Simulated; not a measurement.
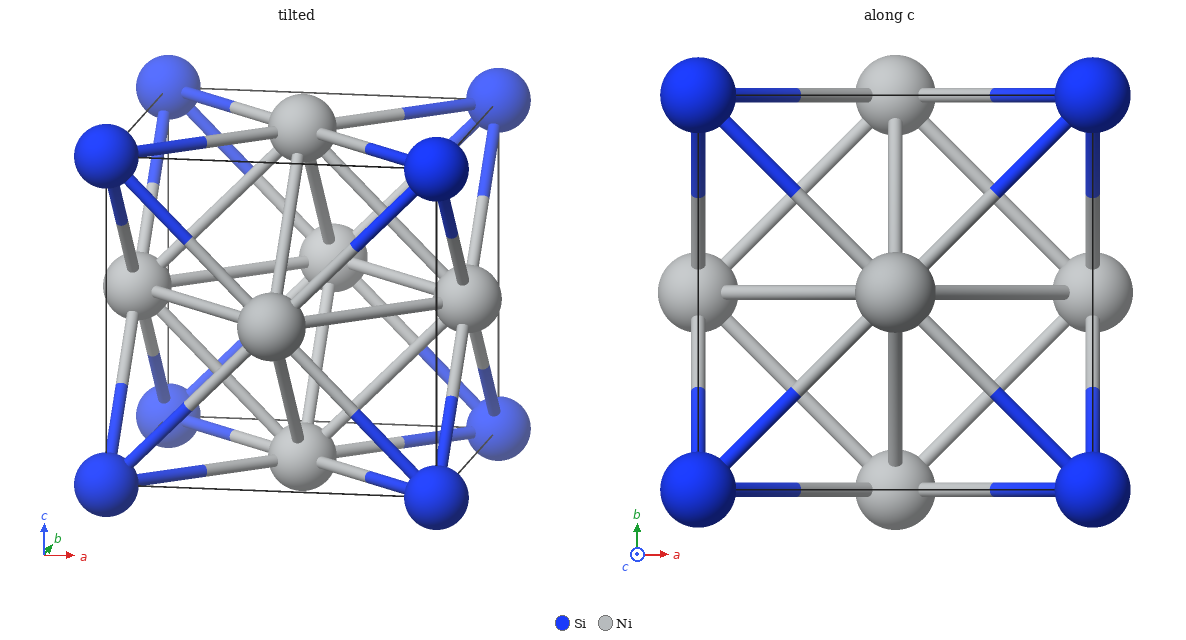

The image is a ball-and-stick drawing of a crystal, viewed slightly off an axis and along the c axis. The conventional unit cell is drawn as a box. Cell: a = 3.51 Å, b = 3.51 Å, c = 3.51 Å, α = 90.00°, β = 90.00°, γ = 90.00°.

Provenance: a structure as deposited in the Crystallography Open Database. Earlier steps of the study may have refined or changed the cell and positions. It was run through an electronic-structure code as a DFT input.

What structure is drawn here?

Answer. Formula: SiNi₃. The symmetry is that of Pm-3m (No. 221), on a primitive cubic lattice. It adopts the structure known as Cu₃Au (L1₂) type. The cell has 4 atoms, namely 1 Si, 3 Ni. Each Si is bonded to twelve Ni in a cuboctahedral arrangement at about 2.5 Å. The Ni atoms are each bonded to eight Ni and four Si in a cuboctahedral arrangement (about 2.5 Å to Ni, 2.5 Å to Si). The bonds build a three-dimensional framework.

Setup: DFT PBE, scalar-relativistic, plane waves, PAW; 420 eV cutoff, Brillouin-zone sampling on a 12×12×12 mesh, Gaussian smearing of 0.1 eV, no spin polarisation (a spin-restricted run, not always the ground state).

Is the electronic structure metallic or gapped?

Answer. No gap: in this calculation bands cross the Fermi level.

What charge does Bader's analysis assign to each element?

Answer. Si +0.42 e; Ni -0.14 e.

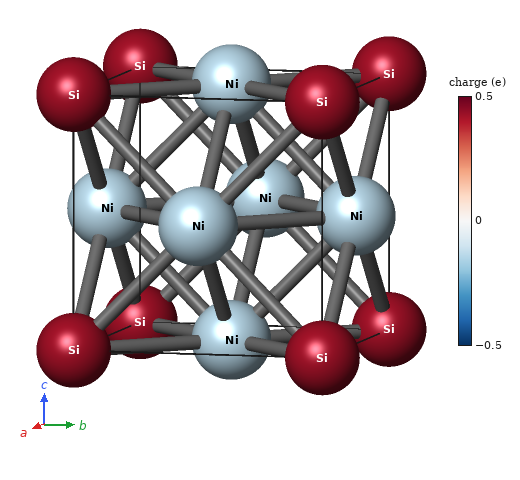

The atoms coloured by those charges. The run's cell of 4 atoms is drawn.

Is the structure in equilibrium?

Answer. Yes. All forces vanish to within 0.01 eV/Å. The pressure is 0.0 GPa, close to zero.

Run time: a run of the PBE single point behind this (4 atoms in its input) took 31 s of wall time on one thread of Intel Xeon Platinum 8581C (Emerald Rapids), with a peak memory of 0.49 GiB. Launch command: `dft run input.yaml --threads 1 --pin off --max-ram 2560MiB --backend cpu --events-out ev --progress --plain --runs-dir out`. The host was shared, and the program was a development build.
